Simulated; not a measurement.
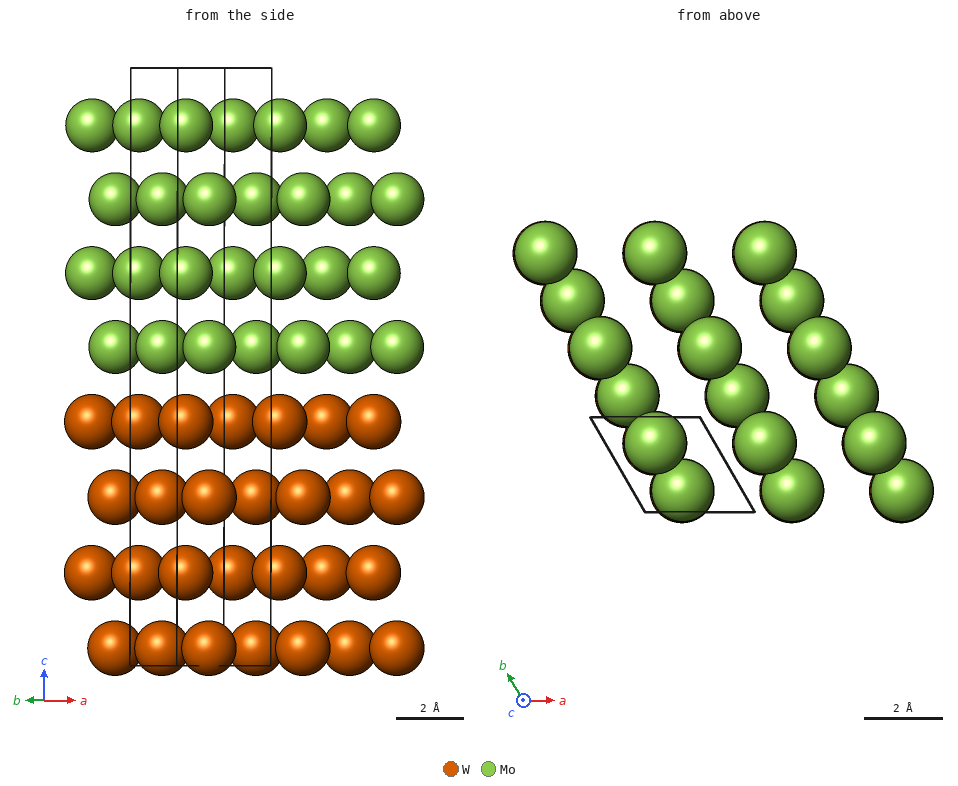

A spheres-only picture of a periodic stack of two materials, seen from the side and from above; the box is the simulation cell in a reduced setting, and 3×3 cells are drawn in the plane (a layer on the cell's face shows at both ends).

> Describe the two parts of the stack.

W (1 1 1) (Fm-3m, 4 atoms) and Mo (1 1 1) (Fm-3m, 4 atoms).

> Give the in-plane cell and the period of the stack.

The in-plane vectors are 2.83 and 2.83 Å long, those of W, to which Mo is strained; the stack repeats after 18.0 Å.

The atoms and the stacking vector were relaxed with DFT PBEsol, scalar-relativistic, plane waves, PAW, the in-plane cell held. The two parents, named as they started, are listed structures, not always the stable forms, and thin layers can change their stacking on relaxation.

Run time: the PBEsol cell relaxation behind this (8 atoms in its input) took 5.2 min of wall time on one thread (processor not recorded). The program was a development build.
